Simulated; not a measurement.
```
CELL_PARAMETERS angstrom
4.19043 0.00000 0.00000
0.00000 4.19043 0.00000
0.00000 0.00000 3.40800
ATOMIC_POSITIONS crystal
Bi 0.00000 0.00000 0.00000
Pr 0.50000 0.50000 0.50000
```

Space group P4/mmm; a structure from a database of computed crystals, not necessarily the ambient phase; computed pressure about 3 GPa in this cell; the SCF solution may not be the lowest one; no Hubbard U on the f states and no spin–orbit coupling; the program warned that a lower state may break the symmetry and an open shell was started evenly filled; spin-polarised.

Level of theory: the program Kohn-Sham DFT of a periodic cell, PBE, built-in PAW.

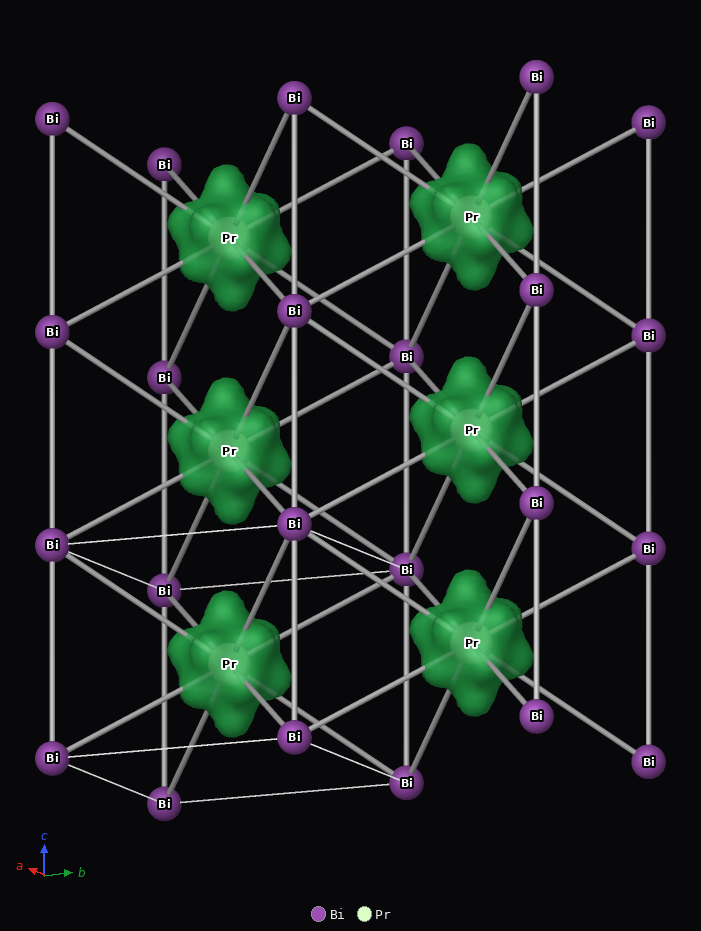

PrBi. Isosurfaces of the spin density (up minus down) at +0.15 (green) and −0.15 e/Å³ (red), seen at an oblique angle. Sticks mark near contacts.

Core electrons are frozen (PAW), and the valence fields are smoothed inside the atomic spheres.

Where is the spin, and how is it ordered?

The spin density sits on Pr: +2.5 μB in one cell of 2 atoms, with smaller moments on Bi (up to −0.05 μB): parallel moments, as they must be, since the calculation's own cell holds one magnetic site. The cell of the calculation (2 atoms) carries 2.6 μB of net spin moment. Only one sign reaches the isovalue.

Time and hardware: the PBE single point behind this (2 atoms in its input) took 2.2 min of wall time on 2 threads of Intel Xeon at 2.5 GHz (Skylake/Cascade Lake), with a peak memory of 0.59 GiB. Launch command: `dft run input.yaml --threads 2 --pin off --max-ram 5120MiB --backend cpu --events-out ev --progress --plain --runs-dir out`. The host was shared, and the program was a development build.
